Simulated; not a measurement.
Band-structure calculation, with input and output: Sr₂GaSbO₆ (part 2 of 2)

The same run, continued: Sr₂GaSbO₆ (10 atoms in the cell); DFT HSE06, scalar-relativistic, plane waves, PAW, no spin polarisation; cutoff 420 eV, 6×6×6 k-mesh, Gaussian smearing of 0.02 eV. The structure derives from a Materials Project entry.

Geometry of the input (Å; fractional positions):
```
-2.7947  2.7947  4.0534
2.7947  -2.7947  4.0534
2.7947  2.7947  -4.0534
Sr 0.7500  0.2500  0.5000
Sr 0.2500  0.7500  0.5000
Ga 0.0000  0.0000  0.0000
Sb 0.5000  0.5000  0.0000
O  0.7935  0.7073  0.5008
O  0.2927  0.7935  0.0861
O  0.7073  0.2065  0.9139
O  0.2065  0.2927  0.4992
O  0.7479  0.7479  0.0000
O  0.2521  0.2521  0.0000
```

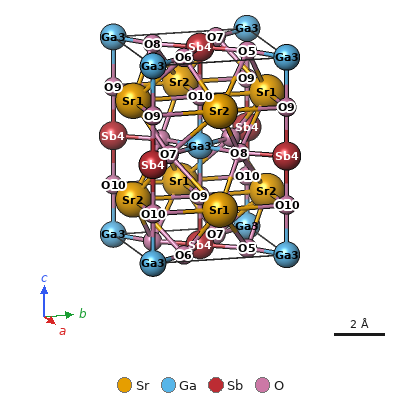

The structure (ball-and-stick view of the cell 2 times as large as that of the calculation, set on its symmetry axes, seen slightly off an axis; atoms are numbered from 1 in the order of the input).

```
hybrid outer 2: dexx = +2.126e-6 eV, tail = 4.11e-8 eV, Δε = 2.84e-3 eV (about 6.31e-5 eV left of the loop's levels), ΔF = 7.46e-3 eV/Å (tail 7.79e-4)
NSCF: frozen V_eff on 40 k-points
hybrid SCF converged: 2 outer / 12 inner (+2 warm-up), last move |dexx| = 2.13e-6 eV, tail = 4.11e-8 eV
Stability not checked: this state was not tested for a lower state beside it, because the functional holds exact exchange (a hybrid, or Hartree-Fock), whose exchange loop this test does not read (fock_operator; see scf.lower_state_search)
Free energy (F): -20776.454499 eV
Frozen-core exchange: fock
Harris-Foulkes:  -20776.454499 eV  (|F-HF|=6.66e-10)
Internal energy: -20776.454499 eV  (E = F + TS)
E sigma→0 (E₀):  -20776.454499 eV
Fermi energy:    9.490244 eV
--- Per-component energies (eV) ---
  E_band       = -395.388415
  E_kinetic    = 1876.544484
  E_local      = -6368.802019  (includes V_loc(G=0)·N_el)
  E_nonlocal   = 1491.472021
  E_hartree    = 2536.040063
  E_xc         = -799.257194
  E_vxc        = -833.596231  (∫ρ·V_xc dr)
  E_exx        = -253.862035  (= α·E_x^exact, valence–valence)
  E_paw        = -12881.479655  (= ΣΔE_a)
  E_vpaw       = -1125.376558  (= ΣTr[D̂ρ^β])
  E_aug_tail   = 0.014290  (compensation charges beyond the density's cutoff)
  E_ewald      = -6376.358017
  E_core_change = -0.766433  (= ΣΔE_core)
  E_smearing   = -0.000000  (= −TS)
  E_closure    = -0.000003  (closes the sum)
  Σ components = -20776.454499   (vs F -20776.454499, Δ=3.64e-12)
--- Forces (eV/Å), atoms counted from 1 ---
  atom   1  Sr    -0.00000000     0.00000000     0.00000000
  atom   2  Sr     0.00000000     0.00000000     0.00000000
  atom   3  Ga     0.00000000     0.00000000    -0.00000000
  atom   4  Sb     0.00000000     0.00000000     0.00000000
  atom   5  O     -0.15918892    -0.36133163     0.00000000
  atom   6  O     -0.36133163     0.15918892    -0.00000000
  atom   7  O      0.36133163    -0.15918892    -0.00000000
  atom   8  O      0.15918892     0.36133163    -0.00000000
  atom   9  O      0.00000000     0.00000000    -0.38448917
  atom  10  O      0.00000000     0.00000000     0.38448917
  max |Σ_I F_I| component: 5.55e-17 eV/Å
--- Stress (GPa, compression-positive) ---
       -6.718161       0.000000       0.000000
       -0.000000      -6.718161       0.000000
        0.000000       0.000000      -6.831419
  P = ⅓ Tr σ = -6.7559 GPa (-67.559 kbar)
--- Band table (eV; the first three rows and the last of 36) ---
  k-point 0: bands = ["-26.0166", "-25.9602", "-22.1422", "-22.1412", "-21.8992", "-21.8992", "-21.8958", "-11.7399", "-10.1385", "-10.1385", "-10.0397", "-9.7513", "-9.4929", "-7.1336", "-7.1336", "-7.0363", "-6.8030", "-6.7466", "-6.7429", "-6.7429", "-6.7379", "-6.7379", "-6.4876", "-6.1537", "-1.7054", "2.8833", "2.8833", "2.8997", "5.4148", "5.5056", "5.5056", "6.8910", "7.0010", "7.0010", "7.2508", "7.2801", "7.3536", "7.4848", "7.5291", "7.5291", "8.0607", "8.0607", "10.9153", "15.3805", "15.6387", "15.7851", "15.7851", "16.0307", "17.3635", "17.7619", "17.7619", "18.0004"]
  k-point 1: bands = ["-26.0111", "-25.9646", "-22.1424", "-22.1412", "-21.8991", "-21.8989", "-21.8958", "-11.6866", "-10.3254", "-10.2139", "-10.1090", "-9.6813", "-9.4839", "-7.0556", "-7.0363", "-6.9690", "-6.8129", "-6.8099", "-6.7366", "-6.7345", "-6.6970", "-6.6549", "-6.4741", "-6.2096", "-1.3411", "2.8731", "2.9279", "2.9344", "5.2675", "5.5424", "5.5777", "6.3219", "6.5820", "6.8052", "6.8656", "7.1247", "7.3288", "7.3821", "7.4458", "7.5547", "7.7470", "8.0651", "11.6920", "15.8055", "16.0763", "16.0821", "16.2171", "16.6248", "17.8397", "17.9181", "18.0669", "18.3333"]
  k-point 2: bands = ["-26.0001", "-25.9734", "-22.1427", "-22.1411", "-21.8990", "-21.8982", "-21.8956", "-11.5936", "-10.4742", "-10.3109", "-10.2356", "-9.8104", "-9.4782", "-6.9225", "-6.9021", "-6.9001", "-6.8504", "-6.7400", "-6.7177", "-6.6676", "-6.6388", "-6.5478", "-6.4495", "-6.3172", "-0.3748", "2.9506", "2.9804", "3.0458", "4.7648", "4.8013", "5.7365", "5.8264", "5.9035", "6.3551", "6.6854", "6.9214", "7.0439", "7.1533", "7.1644", "7.2699", "7.4301", "8.0602", "13.3334", "16.6922", "16.9766", "17.0414", "17.1109", "18.0328", "18.1197", "18.2515", "18.4288", "18.9129"]
  k-point 35: bands = ["-25.9967", "-25.9764", "-22.1423", "-22.1414", "-21.8989", "-21.8989", "-21.8948", "-11.6671", "-10.3298", "-10.3298", "-10.0774", "-10.0277", "-9.5501", "-6.9222", "-6.9077", "-6.9077", "-6.8177", "-6.6772", "-6.6772", "-6.6767", "-6.6481", "-6.6481", "-6.4262", "-6.2697", "0.3603", "2.9502", "2.9502", "3.4160", "3.6070", "4.5377", "5.4088", "6.1416", "6.1416", "6.4300", "6.4300", "6.4831", "6.8471", "6.8471", "7.2794", "7.2794", "7.2891", "8.0648", "14.5896", "16.8294", "16.9632", "17.5347", "18.1947", "18.3020", "18.3167", "18.3167", "19.0852", "19.3478"]
--- Löwdin populations: 10 sites ---
  site symbol       q [e]
     0     Sr      8.1906
     1     Sr      8.1906
     2     Ga     12.1224
     3     Sb     12.8008
     4      O      6.9872
     5      O      6.9872
     6      O      6.9872
     7      O      6.9872
     8      O      7.0038
     9      O      7.0038
  spilling = 0.008803 (of n_electrons = 84.000000)
```

### File populations.tsv
```
# site	symbol	l	j	q
# orbitals = lowdin
# n_electrons = 84.000000
# spilling = 0.008803
0	Sr	0_4S	-	1.943421
0	Sr	0_5S	-	0.274529
0	Sr	1_4P	-	5.972631
1	Sr	0_4S	-	1.943421
1	Sr	0_5S	-	0.274529
1	Sr	1_4P	-	5.972631
2	Ga	0_4S	-	0.695660
2	Ga	1_4P	-	1.435591
2	Ga	2_3D	-	9.991155
3	Sb	0_5S	-	0.973135
3	Sb	1_5P	-	1.832589
3	Sb	2_4D	-	9.995095
4	O	0_2S	-	1.752698
4	O	1_2P	-	5.234453
5	O	0_2S	-	1.752698
5	O	1_2P	-	5.234453
6	O	0_2S	-	1.752698
6	O	1_2P	-	5.234453
7	O	0_2S	-	1.752698
7	O	1_2P	-	5.234453
8	O	0_2S	-	1.757970
8	O	1_2P	-	5.245811
9	O	0_2S	-	1.757970
9	O	1_2P	-	5.245811
```

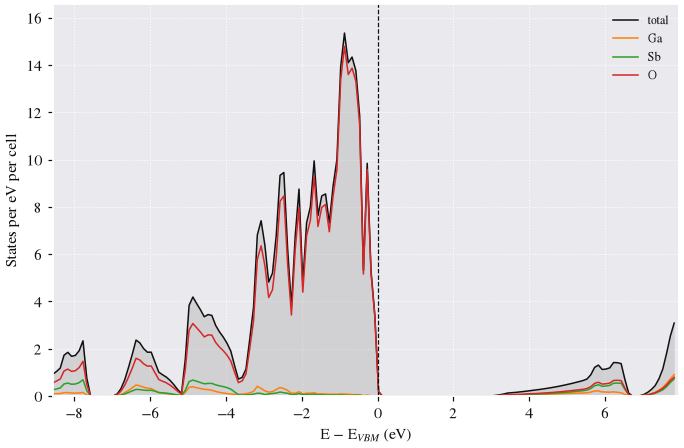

Density of states (projected on Löwdin-orthogonalised atomic shells), with energies from the valence-band top. There is a gap of 2.85 eV on the k-point mesh.

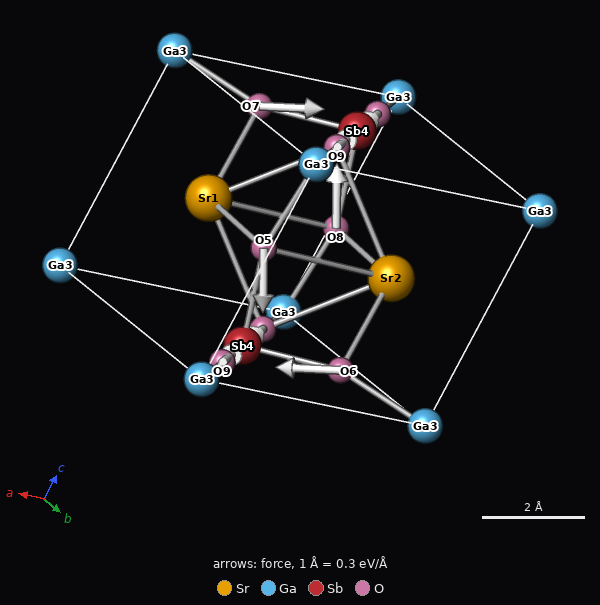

Forces on the atoms as white arrows (ball-and-stick view of the cell of the calculation, seen at an oblique angle; atoms are numbered from 1 in the order of the input). The largest act on O5, O6, O7, O8 (0.39 eV/Å); O9, O10 (0.38 eV/Å). The geometry is not a stationary point of this energy.

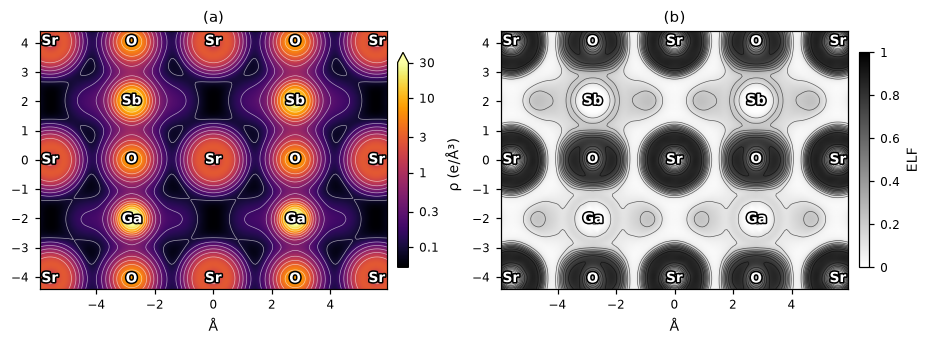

(a) valence pseudo-density; (b) electron localisation function on the (100) plane of the conventional cell. The section cuts through Sr, Ga, Sb and O sites. Sb–O (2.01 Å): ρ at the midpoint is about 0.76 e/Å³; the ELF is about 0.30 at the midpoint. Ga–O (2.04 Å): the density is about 0.5 e/Å³ at the midpoint; the ELF is about 0.25 at the midpoint. Sr–O (2.79 Å): the density is about 0.14 e/Å³ at the midpoint; the ELF is about 0.05 at the midpoint, as expected for two separate closed shells. Away from the nuclei the density in this plane falls to 0.05 e/Å³ at its lowest. The strong features right at Sr lie inside the PAW spheres (semicore, d or f shells) and say nothing about bonding. The fields are those of the smooth PAW valence density.

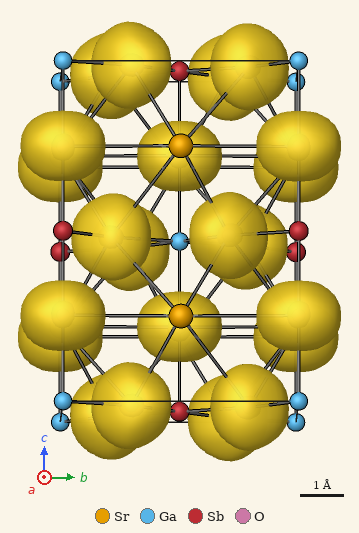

Isosurface of the electron localisation function at 0.6 (yellow), seen at an oblique angle. Only the valence region is drawn (cores and ρ < 0.01 e/Å³ removed). Sticks mark near contacts. The outline is the cell set on symmetry axes. Profiles from the grid: Ga–O (2.00 Å): the ELF is about 0.25 at the midpoint. Sb–O (2.01 Å): the ELF is about 0.30 at the midpoint.

The HSE06 single point behind this (10 atoms in its input) took 26 min on 8 threads of Intel Xeon at 2.5 GHz (Skylake/Cascade Lake), with a peak memory of 7.4 GiB. Launch command: `dft run input.yaml --threads 8 --pin off --max-ram 22528MiB --backend cpu --events-out ev --progress --plain --runs-dir out`. The host was shared, so the time is rough. The program was a development build.
